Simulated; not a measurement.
**Single-point calculation, with input and output: Ta$_{15}$N$_{17}$ (part 3 of 3)**

The same run, continued: Ta$_{15}$N$_{17}$ (slab, 32 atoms in the cell); DFT PBEsol, scalar-relativistic, plane waves, PAW, no spin polarisation; cutoff 420 eV, 12×4×1 k-mesh, Gaussian smearing of 0.1 eV. The structure derives from an entry of the Crystallography Open Database. It belongs to a series of runs on one base structure; here: (1 1 0) slab cut from the bulk.

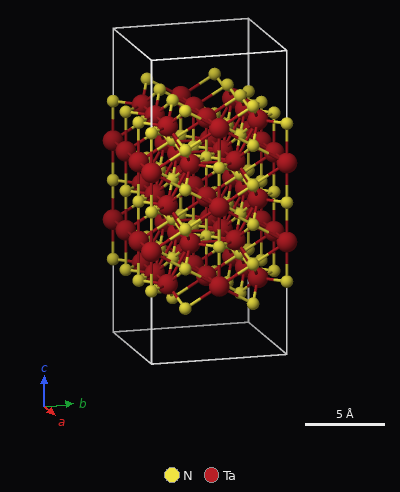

Figure 1. The structure as given in the input (ball-and-stick view of the 3 × 1 repeat of the cell, with the vacuum cut short, seen slightly off an axis). An atom can appear more than once, as a periodic image.

**The program's output, continued**
```
  k-point 2: bands = ["-63.5405", "-63.5328", "-63.5220", "-63.5109", "-63.5063", "-63.5027", "-63.4601", "-63.4601", "-63.2839", "-63.2216", "-63.2215", "-62.7509", "-62.7509", "-62.7352", "-62.7352", "-30.5285", "-30.5082", "-30.4630", "-30.4460", "-30.4083", "-30.3459", "-30.2315", "-30.1807", "-30.1222", "-30.0708", "-30.0687", "-30.0113", "-29.9959", "-29.9946", "-29.9163", "-29.8869", "-29.8837", "-29.8636", "-29.8448", "-29.8344", "-29.8312", "-29.8187", "-29.8182", "-29.8059", "-29.7947",
      "-29.7512", "-29.7499", "-29.7374", "-29.6548", "-29.6533", "-29.4569", "-29.4552", "-29.3194", "-29.3194", "-29.3078", "-29.3071", "-29.1986", "-29.1985", "-29.0576", "-29.0011", "-29.0008", "-28.9696", "-28.9693", "-28.9383", "-28.9383", "-12.2359", "-12.1960", "-11.8997", "-11.4236", "-11.1472", "-10.6189", "-10.2661", "-9.9896", "-9.9713", "-9.9064", "-9.4614", "-9.1815", "-9.1532", "-7.2571", "-7.2464", "-6.9024", "-6.8978", "-3.4226", "-3.3867", "-2.9594",
      "-2.8484", "-2.5670", "-2.3739", "-2.2100", "-1.9773", "-1.8904", "-1.6103", "-1.0254", "-1.0175", "-0.7124", "-0.5967", "-0.5180", "-0.4316", "-0.3599", "-0.2937", "-0.2411", "-0.0651", "0.0172", "0.0274", "0.0500", "0.0824", "0.2574", "0.3170", "0.4158", "0.6015", "0.6975", "0.8140", "0.9480", "0.9735", "1.1217", "1.2789", "1.5861", "1.6596", "1.6740", "1.7261", "1.8204", "1.9038", "2.1042", "2.5586", "2.7900",
      "2.8441", "2.9548", "2.9983", "3.0224", "3.1058", "3.7274", "3.8596", "4.1059", "4.1314", "4.1567", "4.1919", "4.2003", "4.5508", "4.5653", "4.6025", "4.7051", "4.9511", "5.0689", "5.1766", "5.6124", "5.7251", "5.7315", "5.9271", "6.4632", "6.5688", "6.6908", "6.7157", "7.0375", "7.1039", "7.1104", "7.2917", "7.3290", "7.3522", "7.3743", "7.4737", "7.6668", "7.7897", "7.8137", "7.9253", "7.9676",
      "8.0329", "8.0427", "8.1074", "8.1535", "8.1595", "8.2428", "8.2870", "8.4100", "8.4274", "8.4445", "8.5260", "8.5675"]
  k-point 20: bands = ["-63.4920", "-63.4841", "-63.4734", "-63.4628", "-63.4583", "-63.4549", "-63.4212", "-63.4212", "-63.2452", "-63.1827", "-63.1827", "-62.7032", "-62.7032", "-62.6878", "-62.6878", "-30.7763", "-30.7604", "-30.7350", "-30.6443", "-30.6346", "-30.6230", "-30.3343", "-30.3109", "-30.2886", "-30.2617", "-30.2127", "-30.1988", "-30.0686", "-30.0399", "-29.9952", "-29.9890", "-29.9887", "-29.9750", "-29.9529", "-29.9466", "-29.9454", "-29.9098", "-29.8958", "-29.8667", "-29.8429",
      "-29.8343", "-29.8288", "-29.8238", "-29.7902", "-29.7865", "-29.7457", "-29.7436", "-29.7360", "-29.7319", "-29.6959", "-29.6381", "-29.6370", "-29.5453", "-29.5439", "-29.3329", "-29.3325", "-29.1840", "-29.1839", "-29.0748", "-29.0748", "-10.5864", "-10.5337", "-10.5208", "-10.5100", "-10.3778", "-10.3777", "-10.1504", "-10.1315", "-9.9764", "-9.9016", "-9.8884", "-9.5047", "-9.4980", "-6.8808", "-6.8808", "-6.8026", "-6.8026", "-3.0805", "-3.0630", "-2.8728",
      "-2.2910", "-2.1550", "-2.1192", "-2.1018", "-2.0727", "-2.0451", "-1.8551", "-1.8498", "-1.5363", "-1.3258", "-1.1361", "-1.1351", "-1.1161", "-1.0887", "-1.0603", "-0.9848", "-0.9632", "-0.9610", "-0.6897", "-0.6552", "-0.3476", "-0.2350", "-0.0628", "0.7469", "0.9925", "1.0291", "1.2279", "1.4306", "1.6475", "1.7890", "1.8472", "2.0070", "2.0406", "2.0439", "2.1006", "2.2121", "2.2669", "2.3559", "2.3979", "2.4470",
      "2.4915", "2.5892", "2.6262", "2.7638", "2.8511", "2.9412", "2.9984", "3.2079", "3.9076", "3.9504", "4.3317", "4.3729", "4.4153", "4.4503", "4.6505", "4.6807", "4.7632", "4.7889", "4.8836", "5.0103", "5.4748", "5.8250", "6.0723", "6.7801", "6.8286", "7.1057", "7.1764", "7.1782", "7.2306", "7.2726", "7.3191", "7.5215", "7.8669", "7.9057", "8.2341", "8.3330", "8.3598", "8.5648", "8.5699", "8.5743",
      "8.6640", "8.8855", "8.9516", "9.0876", "9.1854", "9.1884", "9.2560", "9.3261", "9.3455", "9.3508", "9.4708", "9.5452"]
```

**Results in brief**

| quantity | value |
| --- | --- |
| outcome | converged |
| electrons treated | 280 |
| free energy | −153549.6779 eV |
| work function, top face | 6.91 eV |
| work function, bottom face | 6.91 eV |
| Fermi energy | 5.454 eV |
| gap on the k-point mesh | none (metallic) |
| work function (upper face) | 6.91 eV |
| largest force (length of the vector) | 3.627 eV/Å |
| hardware | 4 threads of Intel Xeon @ 2.90GHz (Ice Lake), 32 GiB of memory available, shared host |
| wall time | 2.6 min (CPU time 9.7 min) |
| peak memory | 3.6 GiB |

**Notes**

The program warns: the exchange-correlation potential is rough where the density is thin. Spin–orbit coupling is left out, which matters for Ta.
